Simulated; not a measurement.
**GeSe (slab): density, localisation and related maps**

Input file:

```
crystal:
  lattice:
    - [3.962857228, 0.0, 0.0]
    - [0.0, 4.2334887882, 0.0]
    - [0.0, 0.0, 22.7020386068]
  atoms:
    - { symbol: Ge, position: [0.75, 0.5989648957, 0.2021365151] }
    - { symbol: Se, position: [0.25, 0.0174857412, 0.198220084] }
    - { symbol: Se, position: [0.75, 0.5174857412, 0.3127921429] }
    - { symbol: Ge, position: [0.25, 0.0989648957, 0.3088757118] }
    - { symbol: Ge, position: [1.25, 1.5989648957, 0.462510458] }
    - { symbol: Se, position: [0.75, 1.0174857412, 0.4585940269] }
    - { symbol: Se, position: [1.25, 1.5174857412, 0.5731660857] }
    - { symbol: Ge, position: [0.75, 1.0989648957, 0.5692496546] }
basis:
  ecutwfc: 420
kpoints:
  mp_grid: { grid: [7, 6, 1] }
hamiltonian:
  xc: pbe
  pseudopotentials: { kind: paw, paw: { folder: soft_1 } }
  dispersion: d3bj
scf:
  occupations: { method: gaussian, width: 0.05 }
output:
  forces: true
  eigenvalues: true
  write_density: true
  write_potential: true
  elf: true
  volumetric_format: npy
efield:
  axis: 3
  dipole_correction: true
  ramp_width: 0.04
```

Command:

```sh
dft run input.yaml --threads 2 --pin off --max-ram 6144MiB --backend cpu --events-out ev --progress --plain --runs-dir out
```

A point of a scan over the structure, not its minimum; PAW files of the earlier set (soft_1).

The calculation used DFT PBE+D3(BJ), scalar-relativistic, plane waves, PAW.

The density is the valence pseudo-density of a PAW calculation; it isn't the true density close to the nuclei.

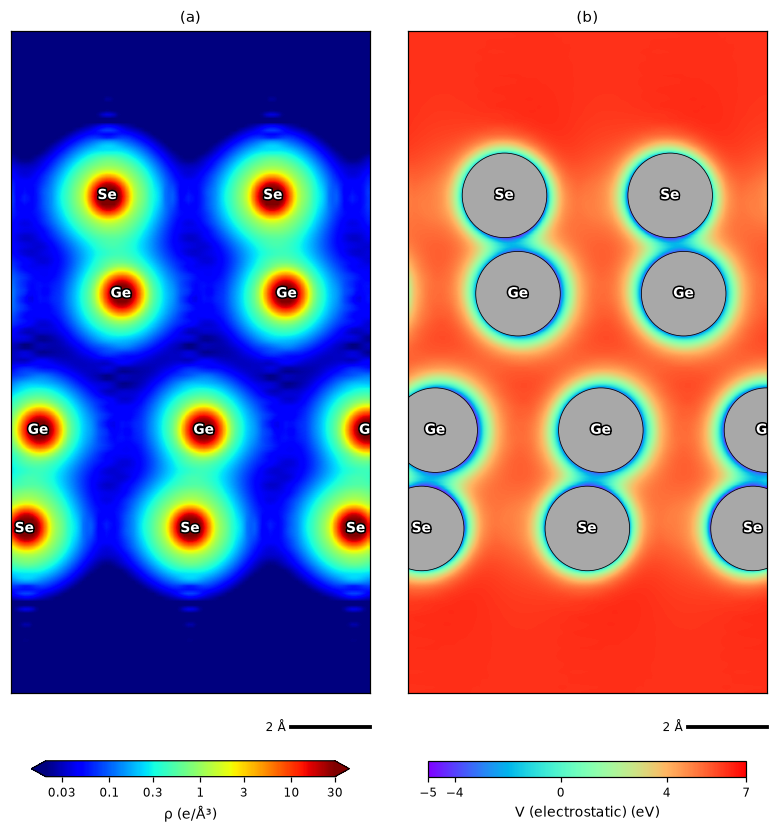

Figure 1. (a) valence charge density (pseudo); (b) electrostatic potential energy of an electron on the (100) plane of the calculation cell, a cut from vacuum to vacuum. Grey discs cover the atomic cores in the potential map.

Question: What do the fields say about this system?

Answer:
- Atoms in the plane: Se and Ge.
- Ge–Se (2.54 Å): ρ is about 0.49 e/Å³ halfway, with its minimum of 0.44 e/Å³ about 1.1 Å from Ge.
- The density dies away to nearly zero in the vacuum.
- Outside the cores the potential energy rises away from the atoms and is highest in the vacuum; its zero is arbitrary.

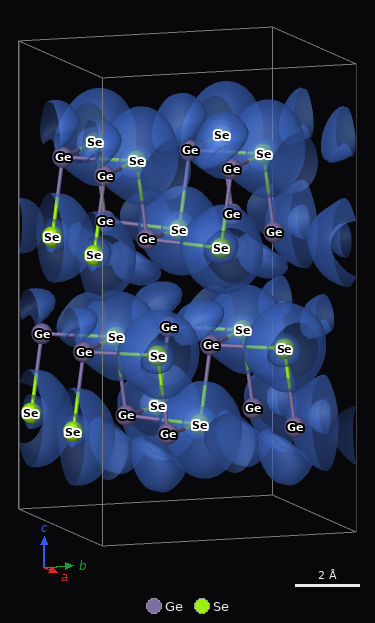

Figure 2. Isosurface of the electron localisation function at 0.6 (blue), seen slightly off an axis. Only the valence region is drawn (cores and ρ < 0.01 e/Å³ removed). Sticks mark near contacts.

Question: Identify the bonds, lone pairs and shells in this picture.

Answer: The surface consists of four regions on Se in which the atom's valence shell and bonds are merged and four lobes on Ge, pointing away from the bonds (lone pairs), counted in one cell of 8 atoms. Counts are for one cell; the picture repeats the cell along the surface. Profiles from the grid: Ge–Se (2.54 Å): the ELF is about 0.70 at the midpoint. Ge–Se (2.66 Å): the ELF is about 0.60 at the midpoint.

Question: Does the calculation give a band gap?

Answer: It is gapped, with a Kohn–Sham gap of 1.2 eV on the k-point mesh, an upper bound to the gap of this method.

Time and hardware: the PBE+D3(BJ) single point behind this (8 atoms in its input) needed 31 s of wall time on 2 threads of Arm Neoverse V2, with a peak memory of 0.77 GiB. The host was shared, so the time is rough. The program was a development build.
